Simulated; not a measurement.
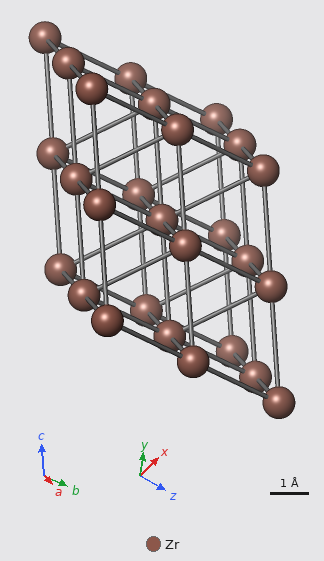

Energy scan for crystalline Zr (Im-3m), in which the cell is strained along z alone, with the atoms kept at their fractional coordinates. x, y and z are the Cartesian axes of the input. The picture shows the reference cell. Style: ball-and-stick. Shown: the cell of the calculation, repeated 2 × 2 × 2 with one cell outlined, slightly off an axis.

All numbers below come from DFT r2SCAN, scalar-relativistic, plane waves, PAW. Settings: plane-wave cutoff 500 eV; k-point mesh 18 × 18 × 18; occupations gaussian; smearing width 0.15 eV; no spin polarisation. Energies (free energies at the smearing named) are counted from the cell as listed in its source, which wasn't relaxed.

The input:
```yaml
crystal:
  lattice:
    - [-1.81, 1.81, 1.81]
    - [1.81, -1.81, 1.81]
    - [1.81, 1.81, -1.81]
  atoms:
    - { symbol: Zr, position: [0.0, 0.0, 0.0] }
basis:
  ecutwfc: 500
kpoints:
  mp_grid: { grid: [18, 18, 18] }
hamiltonian:
  xc: r2scan
scf:
  occupations: { method: gaussian, width: 0.15 }
output:
  forces: true
  stress: true
  eigenvalues: true
```

Predict the energy profile (the strain: −0.1500, −0.1125, −0.0750, −0.0375, 0.0000, 0.0375, 0.0750, 0.1125, 0.1500).

Answer.
```tsv
strain	ΔE (meV/atom)
−0.1500	84.5
−0.1125	26.0
−0.0750	−0.9
−0.0375	−8.2
0.0000	0.0
0.0375	21.1
0.0750	53.3
0.1125	93.7
0.1500	140.3
```

Of the computed points the lowest is at the strain −0.0375, −8.2 meV/atom. The unrelaxed reference is under a pressure of −2.7 GPa, which tilts the curve. The distortion takes the space group from Im-3m to I4/mmm. At the strain −0.15 the cell of the drawing goes a 3.135 → 2.986 Å, b 3.135 → 2.986 Å, c 3.135 → 2.986 Å, α 109.5° → 105.4°, β 109.5° → 105.4°, γ 109.5° → 118.0°.

Timing: 9 of the runs behind this (r2SCAN single point) took 5.1 to 17 s of wall time each (median 12 s), on one thread (processor not recorded). The program was a development build.
